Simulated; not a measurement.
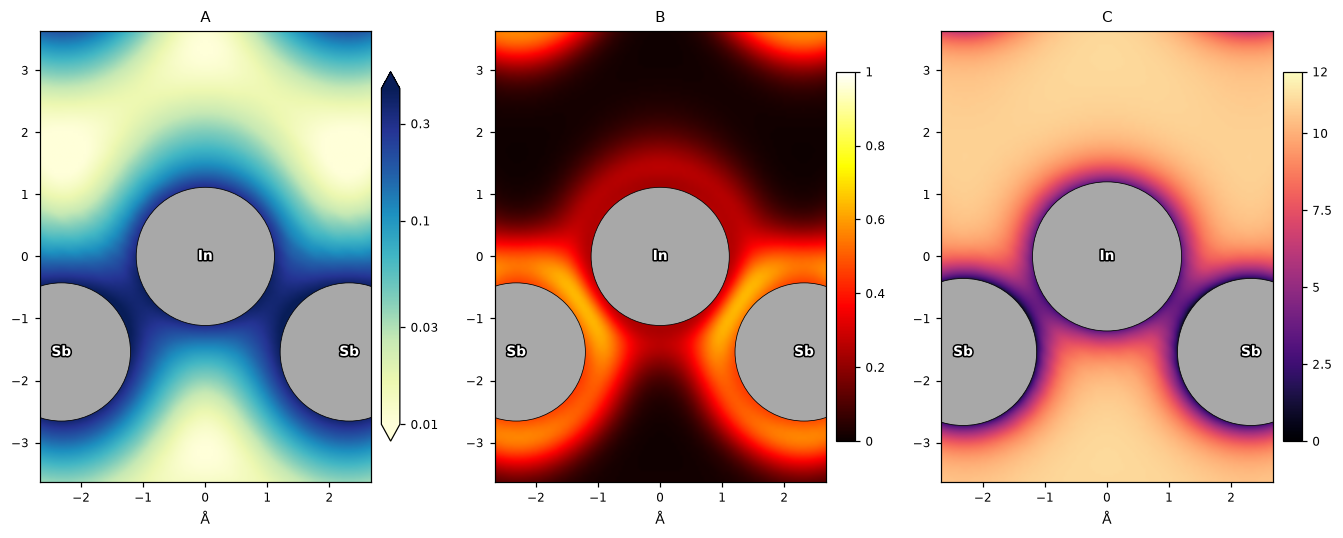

InSb: 3 fields on the (100) plane of the conventional cell, with unlabelled colour scales. Grey discs cover the atomic cores.

Space group Imm2; changed on purpose from its base cell (mode 6 frozen in at -0.051 Å, equal normal strain along x, y and z +0.0167); not relaxed (largest force 0.6 eV/Å); PAW files of the earlier set (soft_1).

Computed with an electronic-structure code, DFT LDA, scalar-relativistic, plane waves, PAW.

Which field does each panel show? The fields are: electron localisation function, electrostatic potential energy of an electron and valence pseudo-density.

Answer. Panel A: valence pseudo-density. Panel B: electron localisation function. Panel C: electrostatic potential energy of an electron (low next to the atoms, rising into the space between them). From the grid: In–Sb (2.78 Å): the density is about 0.37 e/Å³ at the midpoint; the ELF peaks at about 0.65 between the atoms.

Timing: the LDA single point behind this (2 atoms in its input) took 48 s of wall time on one thread of Arm Neoverse V1, with a peak memory of 0.58 GiB. The host was shared with other jobs. The program was a development build.
